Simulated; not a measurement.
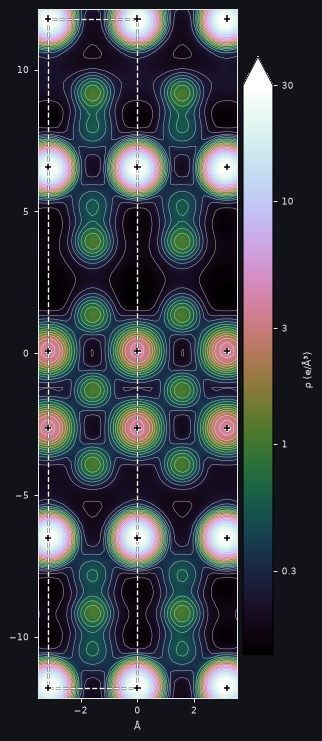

The valence pseudo-density on a plane through atoms (crosses mark nuclei in the plane).

Computed with an electronic-structure code, DFT PBEsol, scalar-relativistic, plane waves, PAW.

Candidates:
A. Ti2O, a = 2.95 Å, b = 2.95 Å, c = 4.72 Å, α = 90.00°, β = 90.00°, γ = 120.00°. Space group P-3m1; computed without spin polarisation.
B. Al3Cu2, a = 3.98 Å, b = 3.98 Å, c = 4.83 Å, α = 90.00°, β = 90.00°, γ = 120.00°. Space group P-3m1; a structure from a database of computed crystals, not necessarily the ambient phase; changed on purpose from its base cell (equal strain along all axes, cell held, atoms relaxed: -3.0 %); computed pressure about 13 GPa in this cell; computed without spin polarisation.
C. Hf3N2, a = 3.16 Å, b = 3.16 Å, c = 23.60 Å, α = 90.00°, β = 90.00°, γ = 120.00°. Space group R3m; a cell that goes back to a database of computed crystals (as listed there, or changed since), not necessarily the ambient phase.

Which candidate gave the map?

Candidate C: Hf3N2 on the (010) plane of the conventional cell, which holds Hf and N. Hf–Hf (3.16 Å): the density is about 0.19 e/Å³ at the midpoint.

Wall-clock times: PBEsol relaxation (5 atoms), 40 s; PBEsol cell relaxation (2 runs, 3 to 5 atoms), 80 s to 14 min each. They ran on one thread of Arm Neoverse V2 or Intel Xeon Platinum 8259CL (Skylake/Cascade Lake). This isn't a like-for-like benchmark. The hosts were shared, so the times are rough. The program was a development build.
